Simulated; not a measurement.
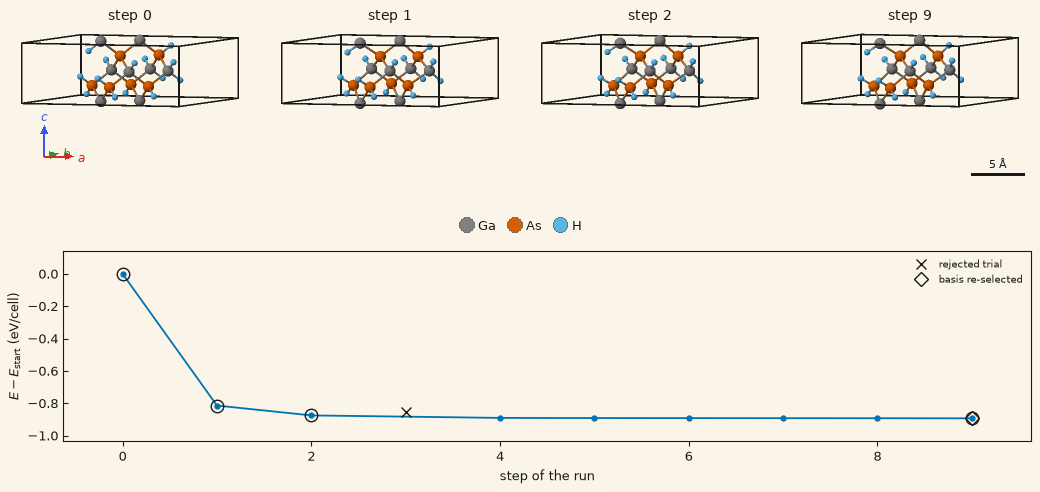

Frames of a relaxation of a wire of composition Ga3As3H7, marked on the history of the run. A ball-and-stick model of the cell of the calculation, with the vacuum cut short, seen from a free direction.

Case: wire along [0 0 1], 12 atoms a period, capped with H.

These are results of DFT PBE, scalar-relativistic, plane waves, PAW, not measurements. (plane-wave cutoff 420 eV; k-point mesh 1 × 1 × 10; occupations gaussian; smearing width 0.05 eV; no spin polarisation; cell relaxed at fixed a, b, alpha, beta, gamma; force threshold 0.02 eV/Å; at most 45 steps)

### Describe the path.

A Ga atom moves most relative to the centre of the atoms: 0.25 Å. Largest moves by element: Ga 0.25 Å, H 0.23 Å, As 0.22 Å. Along the periodic axis the drawn cell goes c 5.745 → 5.765 Å (+0.3 %). Among the contacts that change: As–Ga 2.488 → 2.545 Å, As–Ga 2.488 → 2.450 Å, As–Ga 2.488 → 2.506 Å, As–Ga 2.488 → 2.479 Å. Among the angles between lasting bonds that change: H–Ga–H 109.5° → 125.6°, As–Ga–As 109.5° → 96.2°, Ga–As–Ga 109.5° → 122.3°. The energy falls by 0.893 eV per cell of the calculation in 7 accepted moves (9 points after the start). The largest force component goes from 1 to 0.013 eV/Å. The line search rejected the trial step at point 3 of the run, counted from 0. At 1 point the geometry stayed and the basis and grid were re-selected for the new cell (energy shift of 0.7 meV per cell of the calculation at most each time). Cost: 4.4 min on 4 threads of Intel(R) Xeon(R) 6975P-C (Granite Rapids) (shared host), peak memory 4.7 GiB. From step 0 to 1: As and Ga atoms move most (0.19 Å), energy −0.814 eV per cell of the calculation. From step 1 to 2: an H atom moves most (0.08 Å), energy −60.8 meV per cell of the calculation. From step 2 to 9: H atoms move most (0.14 Å), energy −18.2 meV per cell of the calculation.
